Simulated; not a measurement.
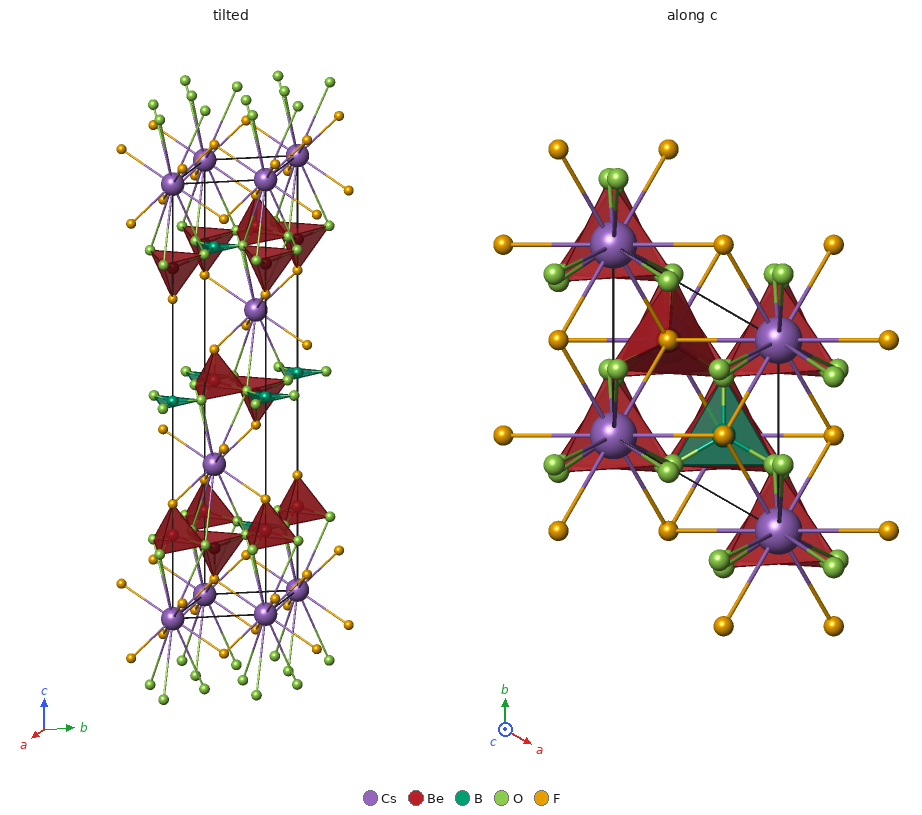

The figure gives a polyhedral picture of the atoms, viewed slightly off an axis and along the c axis. Lines trace the edges of the conventional unit cell. Some neighbours outside the box are added.

CsBe2BO3F2, space group R32 (No. 155), a = 4.459 Å, b = 4.459 Å, c = 21.345 Å, α = 90.00°, β = 90.00°, γ = 120.00°. The cell started as a structure as deposited in the Crystallography Open Database. Earlier steps of the study may have refined or changed the cell and positions. The program was used for an electronic-structure calculation on it.

This one geometry was computed with an electronic-structure code (DFT, plane waves, PAW) at five levels of theory: PBE, PBE0, HSE06, r2SCAN and PBE with spin-orbit coupling. It was relaxed beforehand with r2SCAN.

Which level gives the highest pressure at this volume, and what does that say about its equilibrium volume?

Highest: PBE (2.8 GPa) and PBE with spin-orbit coupling (2.8 GPa), which points to the largest equilibrium volume. Lowest, with the smallest volume: PBE0 (0.0 GPa), HSE06 (0.0 GPa) and r2SCAN (0.0 GPa). Levels within 0.5 GPa of each other can't be told apart.

How does the band gap change with the level of theory?

PBE with spin-orbit coupling: a gap of 6.12 eV, indirect; PBE: a gap of 6.13 eV, indirect; r2SCAN: a gap of 6.68 eV, indirect; HSE06: a gap of 7.83 eV, indirect; PBE0: a gap of 8.59 eV, indirect.

Collect the results in a table.

| level | cutoff (eV) | k-mesh of the run's cell | gap (eV) | pressure (GPa) |
| --- | --- | --- | --- | --- |
| PBE | 420 | 6×6×6 | 6.13 | 2.8 |
| PBE0 | 420 | 4×4×4 | 8.59 | 0.0 |
| HSE06 | 420 | 4×4×4 | 7.83 | 0.0 |
| r2SCAN | 500 | 6×6×6 | 6.68 | 0.0 |
| PBE with spin-orbit coupling | 420 | 6×6×6 | 6.12 | 2.8 |

Gaps are taken on the k-mesh, the band path or extra points of each run.

Timing: 5 timed runs behind this (inputs of 9 atoms) took 8.8 to 77 s of wall time each (median 23 s), on 2 threads of AMD EPYC 7R13 (Zen 3), plus one NVIDIA H100 GPU for 3 of the runs. For example: PBE band structure, 8.8 s on 2 threads; r2SCAN single point, 11 s on 2 threads; PBE0 single point, 47 s on one NVIDIA H100 GPU, with 2 threads; HSE06 single point, 77 s on one NVIDIA H100 GPU, with 2 threads. Each time covers all that its run computed. The hosts were shared with other jobs. The program was a development build.
